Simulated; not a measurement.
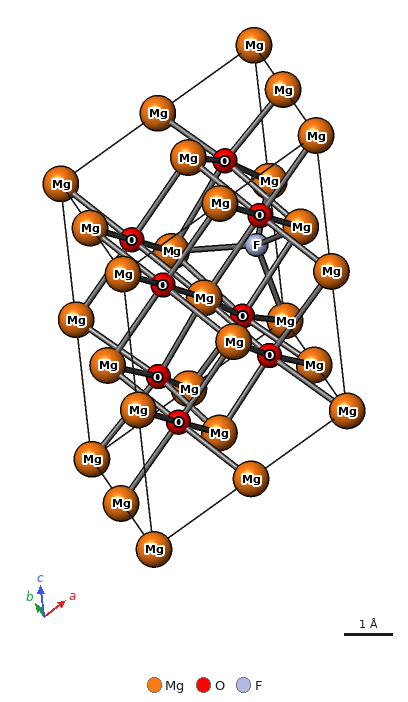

Figure 1. The structure as given in the input (ball-and-stick view of the cell of the calculation, seen slightly off an axis). An atom can appear more than once, as a periodic image.

Nudged elastic band of Mg8O8F (charge −1) (part 1 of 2)

- system: Mg8O8F (defect cell, 17 atoms in the cell, total charge −1)
- method: DFT PBE-D3(BJ), scalar-relativistic, plane waves, PAW, PAW set soft_1, no spin polarisation

The structure derives from an entry of the Crystallography Open Database. One setting was made poor on purpose. It belongs to a series of runs on one base structure; here: band between the two ends.

### Output
```
Warning: neb: disabling space-group detection — the band's intermediate images generally break the endpoint symmetry, so no spatial operation reduces the k-mesh or symmetrises the density, except that a semilocal band can use its path's symmetry ahead of convergence; time reversal is kept, so that k and −k are solved as one point where they differ and the mesh holds both, and exact exchange and, on two spinor components, a DFT+U term hold to it where the run has them: on two components no moment then forms, and a state that bears one, which a typed moment (crystal.atoms[].spin; refused beside efield: under a hybrid functional) reaches, can lie lower, under hf by electronvolts; crystal.symmetry.detect: false (a key that needs symmetry detection or time reversal refuses this as the deck is read) with time_reversal: false beside it drops time reversal too
Engine: dft, x86_64-unknown-linux-gnu
Pseudopotentials: kind: paw
Pseudopotential: Mg, paw, valence charge 10, recommended cutoff 420 eV (normal), [file]
Pseudopotential: O, paw, valence charge 6, recommended cutoff 420 eV (normal), [file]
Pseudopotential: F, paw, valence charge 7, recommended cutoff 420 eV (normal), [file]
Functional definition: PBE
  parameter kappa = 0.804
  parameter beta = 0.06672455060314922
  exchange = pbe_x(kappa = kappa, mu = beta*pi^2/3)
  correlation = pbe_c(beta = beta)
NEB image 0
Crystal: 17 atoms, lattice volume = 144.992 Å³
Basis set: ecut = 420 eV, 2741 PW (Γ), exchange–correlation on 80×80×80 points (8 copies of the dense FFT grid, shifted against one another)
Bands: 85, of which v1, the nominal top of the filled ones, is band 68 counted from 1 (67 counted from 0)
Symmetry: 1 space group operations
k-points: 8
Non-local potential: Mg, projectors of the file, l = 0: 3, l = 1: 2, l = 2: 1
Non-local potential: O, projectors of the file, l = 0: 2, l = 1: 2, l = 2: 1
Non-local potential: F, projectors of the file, l = 0: 2, l = 1: 2, l = 2: 1
PAW form: soft (Blöchl's): semilocal exchange-correlation on the pseudo side does not see the compensation charge
PAW one-centre angular grid: Mg, 110 points (default); XC on 64 Gauss nodes
PAW one-centre angular grid: O, 110 points (default); XC on 64 Gauss nodes
PAW one-centre angular grid: F, 110 points (default); XC on 64 Gauss nodes
Initial density: superposition of atomic densities (chi_scale 0.1, normalization cell, long waves kept (reshape's long-wave potential 0.13 eV rms))
Initial wavefunctions: pseudopotential atomic-orbital guess
Functional: x = pbe(κ = 0.804, μ = 0.2195149727645171), c = pbe(β = 0.06672455060314922)
SCF iter   1: F=—  HF=-20751.506651 eV  |F-HF|=—  |Δ(HF+E_count)|=         —  Δρ=1.06e-1  dr2=1.61e1  ethr=3.10e-3  ⟨swp⟩=6.0  Hψ=2862  notcnv=0  defer=4
preconditioner: auto → Resta (q_TF=auto, 2.699 Å⁻¹)  ε∞=3.6  [insulator: Δε(μ)=1.132 eV  Ē_g=16.131 eV  σ=0.050 eV  W_gap=1.00  n_scr=58 (ndim 8)  ℏωp=26.2 eV  f_vac=0.000  D(μ)=0.00/eV (n_scr^D=0)  ε∞_Penn≈3.6]
SCF iter   2: F=—  HF=-20748.286786 eV  |F-HF|=—  |Δ(HF+E_count)|=    3.22e0  Δρ=4.50e-2  dr2=2.08e0  ethr=3.10e-3  ⟨swp⟩=3.5  Hψ=1244  notcnv=0  defer=83
SCF iter   3: F=—  HF=-20748.242931 eV  |F-HF|=—  |Δ(HF+E_count)|=   4.39e-2  Δρ=1.90e-2  dr2=5.51e-1  ethr=1.53e-3  ⟨swp⟩=2.0  Hψ=1125  notcnv=0  defer=83
SCF iter   4: F=—  HF=-20748.258988 eV  |F-HF|=—  |Δ(HF+E_count)|=   1.61e-2  Δρ=4.04e-3  dr2=2.22e-2  ethr=4.05e-4  ⟨swp⟩=3.0  Hψ=954  notcnv=0  defer=83
SCF iter   5: F=—  HF=-20748.261352 eV  |F-HF|=—  |Δ(HF+E_count)|=   2.36e-3  Δρ=1.91e-3  dr2=3.24e-3  ethr=1.64e-5  ⟨swp⟩=2.0  Hψ=1025  notcnv=0  defer=83
SCF iter   6: F=—  HF=-20748.261799 eV  |F-HF|=—  |Δ(HF+E_count)|=   4.47e-4  Δρ=5.64e-4  dr2=3.70e-4  ethr=2.39e-6  ⟨swp⟩=2.0  Hψ=863  notcnv=0  defer=83
SCF iter   7: F=—  HF=-20748.261894 eV  |F-HF|=—  |Δ(HF+E_count)|=   9.56e-5  Δρ=1.22e-4  dr2=1.81e-5  ethr=2.72e-7  ⟨swp⟩=2.0  Hψ=809  notcnv=0  defer=83
SCF iter   8: F=—  HF=-20748.261677 eV  |F-HF|=—  |Δ(HF+E_count)|=   2.18e-4  Δρ=6.08e-5  dr2=3.45e-6  ethr=1.33e-8  ⟨swp⟩=2.0  Hψ=1088  notcnv=0  defer=83
SCF iter   9: F=—  HF=-20748.261676 eV  |F-HF|=—  |Δ(HF+E_count)|=   3.98e-7  Δρ=1.44e-5  dr2=1.97e-7  ethr=2.54e-9  ⟨swp⟩=2.0  Hψ=896  notcnv=0  defer=83
SCF iter  10: F=-20748.261676 eV  HF=-20748.261676 eV  |F-HF|=5.57e-10  |Δ(HF+E_count)|=   3.14e-8  Δρ=2.76e-6  dr2=9.36e-9  ethr=7.35e-11  ⟨swp⟩=4.0  Hψ=2280  notcnv=0
SCF 1 converged in 10 iterations: F = -20748.261676 eV  dr2 = 9.36e-9
  greatest PAW one-centre occupation: 1.000 electrons in one spin orbital (limit 2), on the Mg atom at site 8 (counted from 0), in its partial waves of l = 0
NSCF: frozen V_eff on 8 k-points
NEB image 4
SCF iter   1: F=—  HF=-20751.507495 eV  |F-HF|=—  |Δ(HF+E_count)|=         —  Δρ=1.06e-1  dr2=1.61e1  ethr=3.10e-3  ⟨swp⟩=6.0  Hψ=2884  notcnv=0  defer=2
preconditioner: auto → Resta (q_TF=auto, 2.699 Å⁻¹)  ε∞=3.6  [insulator: Δε(μ)=1.127 eV  Ē_g=16.131 eV  σ=0.050 eV  W_gap=1.00  n_scr=58 (ndim 8)  ℏωp=26.2 eV  f_vac=0.000  D(μ)=0.00/eV (n_scr^D=0)  ε∞_Penn≈3.6]
SCF iter   2: F=—  HF=-20748.286917 eV  |F-HF|=—  |Δ(HF+E_count)|=    3.22e0  Δρ=4.50e-2  dr2=2.08e0  ethr=3.10e-3  ⟨swp⟩=3.5  Hψ=1242  notcnv=0  defer=83
SCF iter   3: F=—  HF=-20748.241706 eV  |F-HF|=—  |Δ(HF+E_count)|=   4.52e-2  Δρ=1.94e-2  dr2=5.62e-1  ethr=1.53e-3  ⟨swp⟩=2.0  Hψ=1125  notcnv=0  defer=83
SCF iter   4: F=—  HF=-20748.259474 eV  |F-HF|=—  |Δ(HF+E_count)|=   1.78e-2  Δρ=4.04e-3  dr2=2.23e-2  ethr=4.13e-4  ⟨swp⟩=3.0  Hψ=954  notcnv=0  defer=83
SCF iter   5: F=—  HF=-20748.261383 eV  |F-HF|=—  |Δ(HF+E_count)|=   1.91e-3  Δρ=1.92e-3  dr2=3.29e-3  ethr=1.64e-5  ⟨swp⟩=2.0  Hψ=1038  notcnv=0  defer=83
SCF iter   6: F=—  HF=-20748.261779 eV  |F-HF|=—  |Δ(HF+E_count)|=   3.96e-4  Δρ=5.63e-4  dr2=3.70e-4  ethr=2.42e-6  ⟨swp⟩=2.0  Hψ=863  notcnv=0  defer=83
SCF iter   7: F=—  HF=-20748.261873 eV  |F-HF|=—  |Δ(HF+E_count)|=   9.41e-5  Δρ=1.23e-4  dr2=1.87e-5  ethr=2.72e-7  ⟨swp⟩=2.0  Hψ=796  notcnv=0  defer=83
SCF iter   8: F=—  HF=-20748.261651 eV  |F-HF|=—  |Δ(HF+E_count)|=   2.22e-4  Δρ=6.07e-5  dr2=3.43e-6  ethr=1.37e-8  ⟨swp⟩=2.0  Hψ=1099  notcnv=0  defer=83
SCF iter   9: F=—  HF=-20748.261651 eV  |F-HF|=—  |Δ(HF+E_count)|=   3.86e-7  Δρ=1.45e-5  dr2=1.99e-7  ethr=2.52e-9  ⟨swp⟩=2.0  Hψ=896  notcnv=0  defer=83
SCF iter  10: F=-20748.261651 eV  HF=-20748.261651 eV  |F-HF|=8.48e-10  |Δ(HF+E_count)|=   2.94e-8  Δρ=2.65e-6  dr2=8.78e-9  ethr=7.35e-11  ⟨swp⟩=4.0  Hψ=2280  notcnv=0
SCF 2 converged in 10 iterations: F = -20748.261651 eV  dr2 = 8.78e-9
  greatest PAW one-centre occupation: 1.000 electrons in one spin orbital (limit 2), on the Mg atom at site 6 (counted from 0), in its partial waves of l = 0
NSCF: frozen V_eff on 8 k-points
NEB end point (image 0): max|allowed force component| = 2.513e-3 eV/Å (the criterion of neb.relax_end_points is 1.000e-2)
NEB end point (image 4): max|allowed force component| = 1.186e-2 eV/Å (the criterion of neb.relax_end_points is 1.000e-2)
NEB image 1
[...]
preconditioner: auto → Resta (q_TF=auto, 2.699 Å⁻¹)  ε∞=3.6  [insulator: Δε(μ)=0.077 eV  Ē_g=16.140 eV  σ=0.050 eV  W_gap=0.71  n_scr=58 (ndim 8)  ℏωp=26.2 eV  f_vac=0.000  D(μ)=4.35/eV (n_scr^D=26)  ε∞_Penn≈3.6]
  greatest PAW one-centre occupation: 1.000 electrons in one spin orbital (limit 2), on the Mg atom at site 2 (counted from 0), in its partial waves of l = 1
NEB image 2
preconditioner: auto → Resta (q_TF=auto, 2.699 Å⁻¹)  ε∞=3.6  [insulator: Δε(μ)=0.347 eV  Ē_g=16.226 eV  σ=0.050 eV  W_gap=0.51  n_scr=58 (ndim 8)  ℏωp=26.2 eV  f_vac=0.000  D(μ)=6.17/eV (n_scr^D=58)  ε∞_Penn≈3.6]
NEB image 3
preconditioner: auto → Resta (q_TF=auto, 2.699 Å⁻¹)  ε∞=3.6  [insulator: Δε(μ)=0.076 eV  Ē_g=16.140 eV  σ=0.050 eV  W_gap=0.71  n_scr=58 (ndim 8)  ℏωp=26.2 eV  f_vac=0.000  D(μ)=4.35/eV (n_scr^D=26)  ε∞_Penn≈3.6]
NEB iter   1: max|band force component| = 8.172e0 eV/Å  barrier→ = 7.5434 eV  barrier← = 7.5434 eV  Δτ_max = 0.1663 Å  (50 SCF iters)
NEB image 1
Initial density: handed on by an earlier stage of this run
Initial wavefunctions: those handed on with the density
preconditioner: auto → Resta (q_TF=auto, 2.699 Å⁻¹)  ε∞=3.5  [insulator: Δε(μ)=0.884 eV  Ē_g=16.444 eV  σ=0.050 eV  W_gap=1.00  n_scr=58 (ndim 8)  ℏωp=26.2 eV  f_vac=0.000  D(μ)=0.00/eV (n_scr^D=0)  ε∞_Penn≈3.5]
  greatest PAW one-centre occupation: 1.000 electrons in one spin orbital (limit 2), on the Mg atom at site 2 (counted from 0), in its partial waves of l = 0
NEB image 2
preconditioner: auto → Resta (q_TF=auto, 2.699 Å⁻¹)  ε∞=3.6  [insulator: Δε(μ)=1.566 eV  Ē_g=15.977 eV  σ=0.050 eV  W_gap=0.66  n_scr=58 (ndim 8)  ℏωp=25.8 eV  f_vac=0.000  D(μ)=8.64/eV (n_scr^D=64)  ε∞_Penn≈3.6]
  greatest PAW one-centre occupation: 1.000 electrons in one spin orbital (limit 2), on the Mg atom at site 10 (counted from 0), in its partial waves of l = 1
NEB image 3
preconditioner: auto → Resta (q_TF=auto, 2.699 Å⁻¹)  ε∞=3.5  [insulator: Δε(μ)=0.885 eV  Ē_g=16.444 eV  σ=0.050 eV  W_gap=1.00  n_scr=58 (ndim 8)  ℏωp=26.2 eV  f_vac=0.000  D(μ)=0.00/eV (n_scr^D=0)  ε∞_Penn≈3.5]
NEB iter   2: max|band force component| = 2.569e0 eV/Å  barrier→ = 3.1838 eV  barrier← = 3.1838 eV  Δτ_max = 0.1831 Å  (25 SCF iters)
[... from here on the SCF iterations and repeated set-up lines of each step are left out, up to the last step ...]
NEB image 1
NEB image 2
NEB image 3
NEB iter   3: max|band force component| = 5.801e0 eV/Å  barrier→ = 4.3788 eV  barrier← = 4.3787 eV  Δτ_max = 0.0295 Å  (24 SCF iters)
NEB image 1
NEB image 2
NEB image 3
NEB iter   4: max|band force component| = 4.257e0 eV/Å  barrier→ = 3.6001 eV  barrier← = 3.6001 eV  Δτ_max = 0.0510 Å  (18 SCF iters)
NEB image 1
NEB image 2
NEB image 3
NEB iter   5: max|band force component| = 2.233e0 eV/Å  barrier→ = 2.6671 eV  barrier← = 2.6671 eV  Δτ_max = 0.0589 Å  (19 SCF iters)
NEB image 1
NEB image 2
NEB image 3
NEB iter   6: max|band force component| = 2.120e0 eV/Å  barrier→ = 2.2118 eV  barrier← = 2.2118 eV  Δτ_max = 0.0512 Å  (21 SCF iters)
NEB image 1
NEB image 2
NEB image 3
NEB iter   7: max|band force component| = 2.583e0 eV/Å  barrier→ = 2.3689 eV  barrier← = 2.3689 eV  Δτ_max = 0.0033 Å  (22 SCF iters)
NEB image 1
NEB image 2
NEB image 3
NEB iter   8: max|band force component| = 2.464e0 eV/Å  barrier→ = 2.3391 eV  barrier← = 2.3390 eV  Δτ_max = 0.0064 Å  (14 SCF iters)
NEB image 1
NEB image 2
NEB image 3
NEB iter   9: max|band force component| = 2.232e0 eV/Å  barrier→ = 2.2843 eV  barrier← = 2.2843 eV  Δτ_max = 0.0092 Å  (14 SCF iters)
NEB image 1
NEB image 2
NEB image 3
NEB iter  10: max|band force component| = 1.894e0 eV/Å  barrier→ = 2.2140 eV  barrier← = 2.2140 eV  Δτ_max = 0.0116 Å  (16 SCF iters)
NEB image 1
NEB image 2
NEB image 3
NEB iter  11: max|band force component| = 1.462e0 eV/Å  barrier→ = 2.1400 eV  barrier← = 2.1400 eV  Δτ_max = 0.0133 Å  (16 SCF iters)
NEB image 1
NEB image 2
NEB image 3
NEB iter  12: max|band force component| = 9.556e-1 eV/Å  barrier→ = 2.0748 eV  barrier← = 2.0747 eV  Δτ_max = 0.0142 Å  (16 SCF iters)
NEB image 1
NEB image 2
NEB image 3
NEB iter  13: max|band force component| = 8.378e-1 eV/Å  barrier→ = 2.0287 eV  barrier← = 2.0287 eV  Δτ_max = 0.0154 Å  (17 SCF iters)
NEB image 1
NEB image 2
NEB image 3
NEB iter  14: max|band force component| = 6.154e-1 eV/Å  barrier→ = 2.0057 eV  barrier← = 2.0057 eV  Δτ_max = 0.0144 Å  (19 SCF iters)
NEB image 1
NEB image 2
NEB image 3
NEB iter  15: max|band force component| = 7.755e-1 eV/Å  barrier→ = 2.0077 eV  barrier← = 2.0077 eV  Δτ_max = 0.0004 Å  (19 SCF iters)
NEB image 1
NEB image 2
NEB image 3
NEB iter  16: max|band force component| = 7.588e-1 eV/Å  barrier→ = 2.0063 eV  barrier← = 2.0063 eV  Δτ_max = 0.0007 Å  (10 SCF iters)
NEB image 1
NEB image 2
NEB image 3
NEB iter  17: max|band force component| = 7.259e-1 eV/Å  barrier→ = 2.0035 eV  barrier← = 2.0035 eV  Δτ_max = 0.0011 Å  (12 SCF iters)
NEB image 1
NEB image 2
NEB image 3
NEB iter  18: max|band force component| = 6.774e-1 eV/Å  barrier→ = 1.9995 eV  barrier← = 1.9995 eV  Δτ_max = 0.0014 Å  (14 SCF iters)
NEB image 1
NEB image 2
NEB image 3
NEB iter  19: max|band force component| = 6.147e-1 eV/Å  barrier→ = 1.9946 eV  barrier← = 1.9945 eV  Δτ_max = 0.0016 Å  (14 SCF iters)
NEB image 1
NEB image 2
NEB image 3
NEB iter  20: max|band force component| = 5.393e-1 eV/Å  barrier→ = 1.9890 eV  barrier← = 1.9889 eV  Δτ_max = 0.0019 Å  (14 SCF iters)
NEB image 1
NEB image 2
NEB image 3
NEB iter  21: max|band force component| = 5.107e-1 eV/Å  barrier→ = 1.9830 eV  barrier← = 1.9829 eV  Δτ_max = 0.0023 Å  (14 SCF iters)
NEB image 1
NEB image 2
NEB image 3
NEB iter  22: max|band force component| = 4.941e-1 eV/Å  barrier→ = 1.9763 eV  barrier← = 1.9763 eV  CI = image 2  Δτ_max = 0.0027 Å  (14 SCF iters)
NEB image 1
NEB image 2
NEB image 3
NEB iter  23: max|band force component| = 4.728e-1 eV/Å  barrier→ = 1.9692 eV  barrier← = 1.9692 eV  CI = image 2  Δτ_max = 0.0030 Å  (14 SCF iters)
NEB image 1
NEB image 2
NEB image 3
NEB iter  24: max|band force component| = 4.458e-1 eV/Å  barrier→ = 1.9623 eV  barrier← = 1.9623 eV  CI = image 2  Δτ_max = 0.0031 Å  (14 SCF iters)
NEB image 1
NEB image 2
NEB image 3
NEB iter  25: max|band force component| = 4.120e-1 eV/Å  barrier→ = 1.9559 eV  barrier← = 1.9559 eV  CI = image 2  Δτ_max = 0.0036 Å  (14 SCF iters)
NEB image 1
NEB image 2
NEB image 3
NEB iter  26: max|band force component| = 3.706e-1 eV/Å  barrier→ = 1.9504 eV  barrier← = 1.9503 eV  CI = image 2  Δτ_max = 0.0043 Å  (14 SCF iters)
NEB image 1
NEB image 2
NEB image 3
NEB iter  27: max|band force component| = 3.289e-1 eV/Å  barrier→ = 1.9454 eV  barrier← = 1.9454 eV  CI = image 2  Δτ_max = 0.0051 Å  (16 SCF iters)
NEB image 1
NEB image 2
NEB image 3
NEB iter  28: max|band force component| = 4.082e-1 eV/Å  barrier→ = 1.9402 eV  barrier← = 1.9402 eV  CI = image 2  Δτ_max = 0.0059 Å  (16 SCF iters)
NEB image 1
NEB image 2
NEB image 3
NEB iter  29: max|band force component| = 4.225e-1 eV/Å  barrier→ = 1.9340 eV  barrier← = 1.9340 eV  CI = image 2  Δτ_max = 0.0066 Å  (17 SCF iters)
NEB image 1
NEB image 2
NEB image 3
NEB iter  30: max|band force component| = 3.536e-1 eV/Å  barrier→ = 1.9267 eV  barrier← = 1.9267 eV  CI = image 2  Δτ_max = 0.0072 Å  (17 SCF iters)
NEB image 1
NEB image 2
NEB image 3
NEB iter  31: max|band force component| = 1.931e-1 eV/Å  barrier→ = 1.9201 eV  barrier← = 1.9200 eV  CI = image 2  Δτ_max = 0.0076 Å  (17 SCF iters)
NEB image 1
NEB image 2
NEB image 3
NEB iter  32: max|band force component| = 7.577e-2 eV/Å  barrier→ = 1.9176 eV  barrier← = 1.9176 eV  CI = image 2  Δτ_max = 0.0003 Å  (17 SCF iters)
NEB image 1
NEB image 2
NEB image 3
NEB iter  33: max|band force component| = 6.565e-2 eV/Å  barrier→ = 1.9176 eV  barrier← = 1.9175 eV  CI = image 2  Δτ_max = 0.0005 Å  (12 SCF iters)
NEB image 1
preconditioner: auto → Resta (q_TF=auto, 2.699 Å⁻¹)  ε∞=3.5  [insulator: Δε(μ)=1.558 eV  Ē_g=16.532 eV  σ=0.050 eV  W_gap=1.00  n_scr=58 (ndim 8)  ℏωp=26.2 eV  f_vac=0.000  D(μ)=0.00/eV (n_scr^D=0)  ε∞_Penn≈3.5]
NEB image 2
preconditioner: auto → Kerker (q_TF=auto, 2.699 Å⁻¹)  [metal: Δε(μ)=0.034 eV  Ē_g=16.072 eV  σ=0.050 eV  W_gap=0.34  n_scr=58 (ndim 8)  ℏωp=25.8 eV  f_vac=0.000  D(μ)=8.26/eV (n_scr^D=64)]
NEB image 3
NEB image 1
NSCF: frozen V_eff on 8 k-points
NEB image 3
NSCF: frozen V_eff on 8 k-points
NEB image 2
NSCF: frozen V_eff on 8 k-points
the band table was solved once a step of the walk had ended and its energy, with any forces and stress, was formed, with the checks that follow a solve (2486 applications of the Hamiltonian). They found nothing against the state; the energy, forces and stress were not computed again (output.eigenvalues in the input reference)
NEB iter  34: max|band force component| = 4.668e-2 eV/Å  barrier→ = 1.9174 eV  barrier← = 1.9174 eV  CI = image 2  Δτ_max = 0.0000 Å  (12 SCF iters)
```

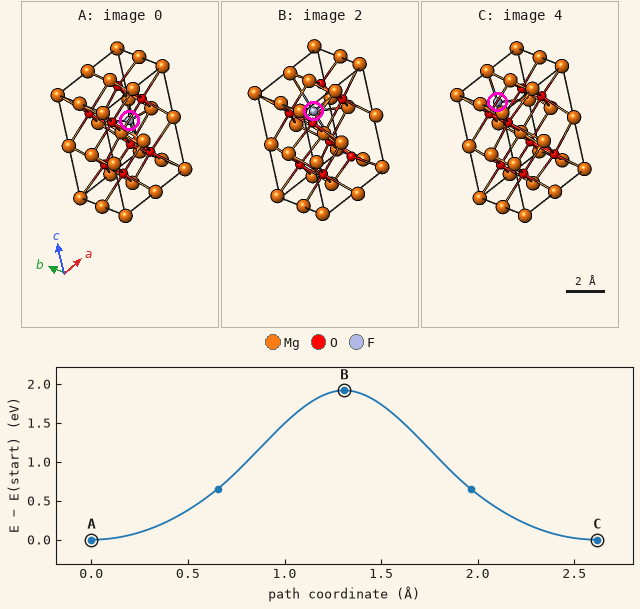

Figure 2. Images of the last band (counted from 0; ball-and-stick, reduced simulation cell, seen slightly off an axis), with the moving atom and its periodic copies ringed, above the energy along the path; the line is a cubic interpolation that uses the forces. The highest image is number 2, 1.917 eV above the start and 1.917 eV above the end (the climbing image); start and end have the same energy. The path is 2.62 Å long, and F17 moves most (2.09 Å). The band converged in 34 iterations.

```
Free energy (F): -20746.344227 eV
Harris-Foulkes:  -20746.344227 eV  (|F-HF|=1.43e-9)
Internal energy: -20746.334130 eV  (E = F + TS)
E sigma→0 (E₀):  -20746.339179 eV
Entropy (-TS):   -0.010097 eV (-0.594 meV/atom)
Fermi energy:    13.972803 eV
--- Per-component energies (eV) ---
  E_band       = -2212.934582
  E_kinetic    = 2196.447796
  E_local      = -13834.251316  (includes V_loc(G=0)·N_el)
  E_nonlocal   = 2071.288054
  E_hartree    = 4631.001984
  E_xc         = -900.449358
  E_vxc        = -1154.859817  (∫ρ·V_xc dr)
  E_paw        = -3912.117995  (= ΣΔE_a)
  E_vpaw       = -753.567604  (= ΣTr[D̂ρ^β])
  E_aug_tail   = 0.005876  (compensation charges beyond the density's cutoff)
  E_ewald      = -10993.186577
  E_disp       = -5.072595  (pairwise vdW)
  E_smearing   = -0.010097  (= −TS)
  E_closure    = 0.000000  (closes the sum)
  E_deformation_potential = -19.463063  (in the stress; not in F)
  Σ components = -20746.344227   (vs F -20746.344227, Δ=0.00e0)
--- Forces (eV/Å), atoms counted from 1 ---
[...]
  atom   1  Mg    -0.00699827     0.00799113    -0.00783870
  atom   2  O      0.00030874    -0.00734357     0.00732722
  atom   3  Mg     0.00009069     0.03850451     0.03871822
  atom   4  O      0.02826481    -0.01795810    -0.01784191
  atom   5  Mg     0.00002286     0.01383479     0.01352167
  atom   6  O     -0.02814472     0.01806766     0.01790977
  atom   7  Mg    -0.00710608    -0.00757107     0.00772119
  atom   8  O     -0.00033107     0.00704149    -0.00704764
  atom   9  Mg     0.00706817    -0.00799537     0.00797735
  atom  10  O      0.00010932     0.02201072    -0.02317385
  atom  11  Mg    -0.00009861    -0.03794251    -0.03769263
  atom  12  O      0.02832968     0.01793227     0.01804769
  atom  13  Mg    -0.00003438    -0.01439739    -0.01471369
  atom  14  O     -0.02842649    -0.01783520    -0.01797627
  atom  15  Mg     0.00707125     0.00755713    -0.00755359
  atom  16  O     -0.00011954    -0.02377126     0.02259219
  atom  17  F     -0.00000637     0.00187741     0.00002114
  max |Σ_I F_I| component: 2.64e-6 eV/Å
--- Band table (eV; the first three rows and the last of 8) ---
```

The PBE-D3(BJ) path search behind this (17 atoms in its input) took 2 min (wall time) on one thread of AMD EPYC 9R45 (Zen 5), with a peak memory of 0.64 GiB. The command was `dft run input.yaml --threads 1 --pin off --max-ram 3072MiB --backend cpu --events-out ev --progress --plain --runs-dir out`. The host was shared, and the program was a development build.
